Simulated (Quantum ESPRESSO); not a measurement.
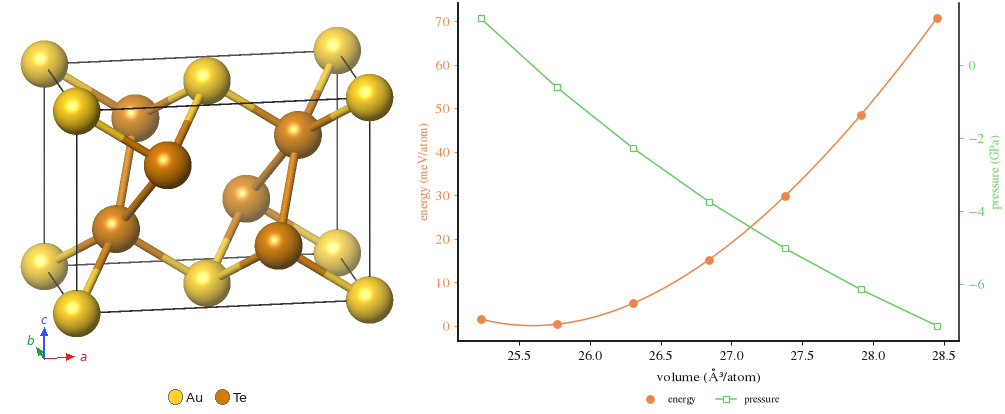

**Figure.** Energy and pressure against volume for Te₂Au, space group C2/m (No. 12). The conventional cell is drawn beside the plot.

A third-order Birch–Murnaghan fit gives V0 = 25.60 Å³/atom, B0 = 88.3 GPa and B′ = 5.2. The energy is 1.49 meV/atom at volume 25.23 Å³/atom and 70.59 meV/atom at 28.45 Å³/atom; the lowest computed point is at volume 25.77 Å³/atom (0.31 meV/atom). The pressure falls from 1.27 GPa at volume 25.23 Å³/atom to −7.15 GPa at 28.45 Å³/atom, and changes sign near 25.59 Å³/atom.

Method: plane-wave DFT, no spin polarisation; energies at scaled volumes of the given cell, shape and fractions fixed, counted from the fit's minimum, third-order Birch-Murnaghan fit (Quantum ESPRESSO 7.5). Level: LDA.

k mesh 7×7×5; occupations Fermi–Dirac; smearing width 0.05 eV; potentials GBRV 1.5 LDA; wave cutoff 612.3 eV; density cutoff 4898 eV.

Cell as given: a = 4.221 Å, b = 4.221 Å, c = 5.070 Å, α = 90.03°, β = 90.03°, γ = 63.07°; 3 atoms.

Note: spin-orbit coupling left out, heavy elements; the atomic fractions, and in a volume scan the shape, are frozen while scaling, which makes layered, chain and framework solids too stiff.

Run time: the LDA equation of state behind this (3 atoms in its input) took 9.6 min (wall time) on 2 MPI ranks of Arm Neoverse N1. Command: `OMP_NUM_THREADS=1 mpirun -n 2 pw.x -nk 2 -in pw.in > pw.out`. The host was shared with other jobs, which can slow a run.
